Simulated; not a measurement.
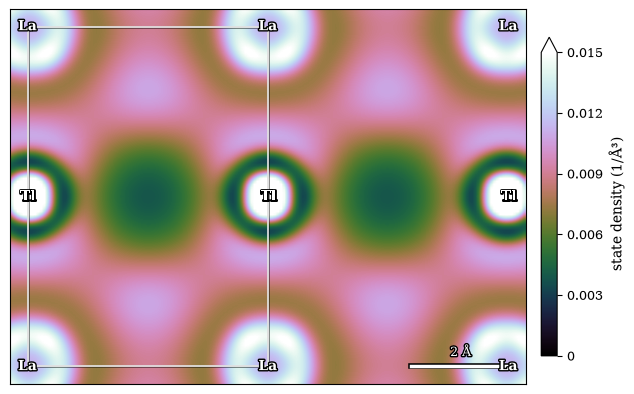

Figure. LaTl$_{3}$. Density of the Kohn–Sham states from −2.0 to −1.0 eV about the Fermi level (the middle third of the occupied valence band), scaled to one electron a cell: a map on the (110) plane of the conventional cell.

Space group Pm-3m; the calculation finds a residual pressure of about 3 GPa at this fixed cell. Spin-orbit coupling, left out here, splits and shifts the levels of such heavy elements, by tenths of an eV up to several eV.

Method: DFT PBE, scalar-relativistic, plane waves, PAW.

The plotted fields are those of the smooth pseudo-waves, so they aren't physical inside the PAW spheres.

### What is the character of these states?

Löwdin projections on the PAW files' atomic orbitals give Tl 6p (65 %) and La 5d (25 %).
In space (atomic cells sized by Bader volumes) the density divides as Tl about 80 % and La about 20 %.

Timing: of two timed runs behind this (inputs of 4 atoms), the shorter took 13 s of wall time and the longer 31 s, on one thread of Arm Neoverse N1. The hosts were shared, and the program was a development build.
